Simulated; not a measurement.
# Energy of InAs along an even scaling of the cell

System: InAs (2 atoms in the cell).
Method: Kohn-Sham DFT of a periodic cell, r2SCAN, built-in PAW, no spin polarisation.

The 5 runs differ only in the geometry, by an even scaling of the cell at fixed fractional positions. The structure derives from a Materials Project entry.

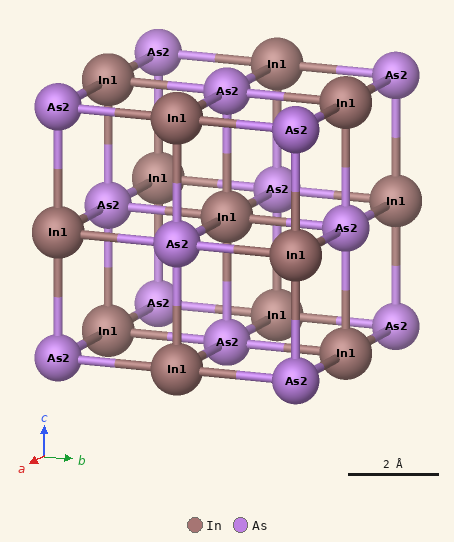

Figure 1. The structure of run 3 (ball-and-stick view of the cell 4 times as large as that of the calculation, set on its symmetry axes, seen slightly off an axis; atoms are numbered from 1 in the order of the input).

## Input of run 3
```yaml
crystal:
  lattice:
    - [0.0, 2.877304, 2.877304]
    - [2.877304, 0.0, 2.877304]
    - [2.877304, 2.877304, 0.0]
  atoms:
    - { symbol: In, position: [0.5, 0.5, 0.5] }
    - { symbol: As, position: [0.0, 0.0, 0.0] }
hamiltonian:
  xc: r2scan
  pseudopotentials: { kind: paw }
kpoints:
  mp_grid: { grid: [8, 8, 8] }
scf:
  occupations: { method: fermi_dirac, width: 0.05 }
output:
  forces: true
  stress: true
  eigenvalues: true
```

Command:
```bash
dft run input.yaml --threads 2 --pin off --max-ram 5632MiB --backend cpu --events-out ev --progress --plain --runs-dir out
```

Run 4 differs from it as follows:
```diff
-    - [0.0, 2.877304, 2.877304]
-    - [2.877304, 0.0, 2.877304]
-    - [2.877304, 2.877304, 0.0]
+    - [0.0, 2.8963595487, 2.8963595487]
+    - [2.8963595487, 0.0, 2.8963595487]
+    - [2.8963595487, 2.8963595487, 0.0]
```

## Results, with one run withheld

```tsv
run	volume per atom (Å³)	free energy per atom, from the lowest run given (meV)	pressure (GPa)
1	22.392	1.69	1.82
2	23.344	0.00	−1.13
3	23.821	5.25	−2.39
4	24.297	?	?
5	25.250	40.65	−5.37
```

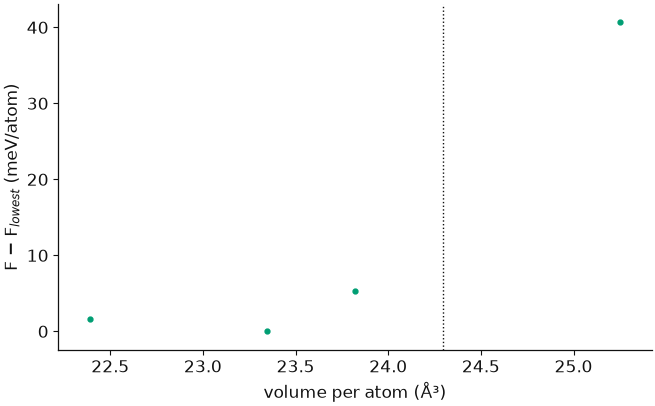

Figure 2. Free energy per atom of the runs given; the dotted line marks run 4.

Fit the runs given and predict run 4.

A quadratic polynomial in V^(−2/3) (the Birch–Murnaghan form), fitted to the 4 runs given, misses them by at most 0.01 meV per atom. With x = V^(−2/3) − 0.12132 Å⁻², it reads F = 3.1204 − 3604.7 x + 7.2237e+05 x² (meV per atom). At run 4 it gives 13.97 meV per atom, and the run itself gives 14.05. The slope of the fit gives a pressure −dF/dV of −3.49 GPa there, and the run prints −3.50 GPa. The fit has its minimum at 22.953 Å³ per atom, where V d²F/dV² gives 68.7 GPa: the bulk modulus at this level, since symmetry fixes the shape and the positions.

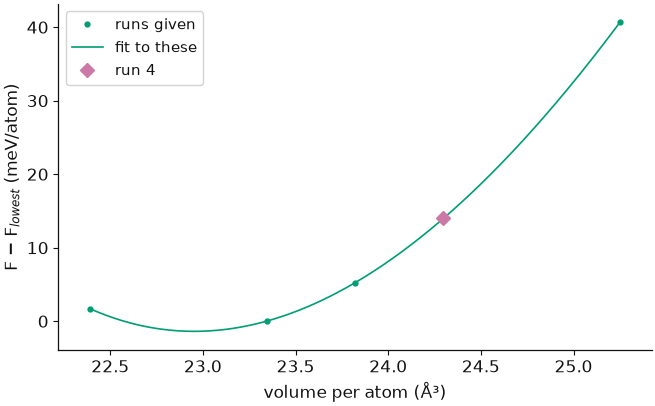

Figure 3. The fit and the withheld run.

## Output, shortened to warnings, some set-up lines, iterations and results (run 4)
```
Basis set: ecut = 500 eV, 1243 PW (Γ), exchange–correlation on 120×120×120 points (64 copies of the dense FFT grid, shifted against one another)
Symmetry: 48 space group operations
k-points: 29 of 512
Initial density: superposition of atomic densities (neutral atoms: chi_scale 0, normalization atom), corrected by the library's trained network
[...]
SCF iter   1: F=—  HF=-10476.655884 eV  |F-HF|=—  |Δ(HF+E_count)|=         —  Δρ=7.04e-3  dr2=1.57e-2  dr2_τ=3.13e-3  ethr=1.77e-3  ⟨swp⟩=6.0  Hψ=2600  notcnv=0
SCF iter   2: F=—  HF=-10476.665453 eV  |F-HF|=—  |Δ(HF+E_count)|=   9.57e-3  Δρ=3.43e-3  dr2=4.34e-3  dr2_τ=1.13e-4  ethr=5.62e-5  ⟨swp⟩=2.0  Hψ=1276  notcnv=0
SCF iter   3: F=—  HF=-10476.665264 eV  |F-HF|=—  |Δ(HF+E_count)|=   1.89e-4  Δρ=1.29e-3  dr2=9.84e-4  dr2_τ=1.19e-5  ethr=1.55e-5  ⟨swp⟩=2.0  Hψ=779  notcnv=0
SCF iter   4: F=—  HF=-10476.665269 eV  |F-HF|=—  |Δ(HF+E_count)|=   5.72e-6  Δρ=3.08e-4  dr2=4.94e-5  dr2_τ=1.65e-6  ethr=3.52e-6  ⟨swp⟩=2.3  Hψ=736  notcnv=0
SCF iter   5: F=—  HF=-10476.665291 eV  |F-HF|=—  |Δ(HF+E_count)|=   2.14e-5  Δρ=1.10e-4  dr2=5.64e-6  dr2_τ=9.37e-8  ethr=1.76e-7  ⟨swp⟩=2.0  Hψ=931  notcnv=0
SCF iter   6: F=-10476.665293 eV  HF=-10476.665293 eV  |F-HF|=8.67e-8  |Δ(HF+E_count)|=   2.25e-6  Δρ=2.05e-5  dr2=9.55e-8  dr2_τ=3.69e-9  ethr=3.57e-10  ⟨swp⟩=4.9  Hψ=2762  …
SCF 1 converged in 6 iterations: F = -10476.665293 eV  dr2 = 9.55e-8
SCF converged after 6 iterations
Free energy (F): -10476.665293 eV
Harris-Foulkes:  -10476.665293 eV  (|F-HF|=8.67e-8)
Internal energy: -10476.651810 eV  (E = F + TS)
E sigma→0 (E₀):  -10476.658552 eV
Entropy (-TS):   -0.013483 eV (-6.741 meV/atom)
Fermi energy:    9.402906 eV
--- Per-component energies (eV) ---
  E_band       = -282.733143
  E_kinetic    = 344.100393
  E_local      = -2822.310151  (includes V_loc(G=0)·N_el)
  E_nonlocal   = -302.383834
  E_hartree    = 1384.128502
  E_xc         = -274.289572
  E_vxc        = -189.660805  (∫ρ·V_xc dr)
  E_paw        = -6031.939000  (= ΣΔE_a)
  E_vpaw       = -92.343107  (= ΣTr[D̂ρ^β])
  E_aug_tail   = 0.000001  (compensation charges beyond the density's cutoff)
  E_vtau       = 11.608331  (kinetic-family band-sum trace: ∫τ·v_τ [+ j·A + Jᵃ·Aᵃ] dr)
  E_ewald      = -2773.466287
  E_core_change = -0.491862  (= ΣΔE_core)
  E_smearing   = -0.013483  (= −TS)
  E_closure    = 0.000000  (closes the sum)
  Σ components = -10476.665293   (vs F -10476.665293, Δ=0.00e0)
--- Forces (eV/Å), atoms counted from 1 ---
  atom   1  In     0.00000000     0.00000000    -0.00000000
  atom   2  As    -0.00000000     0.00000000    -0.00000000
  max |Σ_I F_I| component: 6.20e-29 eV/Å
--- Stress (GPa, compression-positive) ---
       -3.503996       0.000000      -0.000000
        0.000000      -3.503996      -0.000000
       -0.000000      -0.000000      -3.503996
  P = ⅓ Tr σ = -3.5040 GPa (-35.040 kbar)
```

Timing: 5 timed runs behind this (r2SCAN single point; inputs of 2 atoms) took 2.1 to 2.5 s of wall time each (median 2.4 s), on 2 threads of Arm Neoverse V1. The hosts were shared, so the times are rough. The program was a development build.
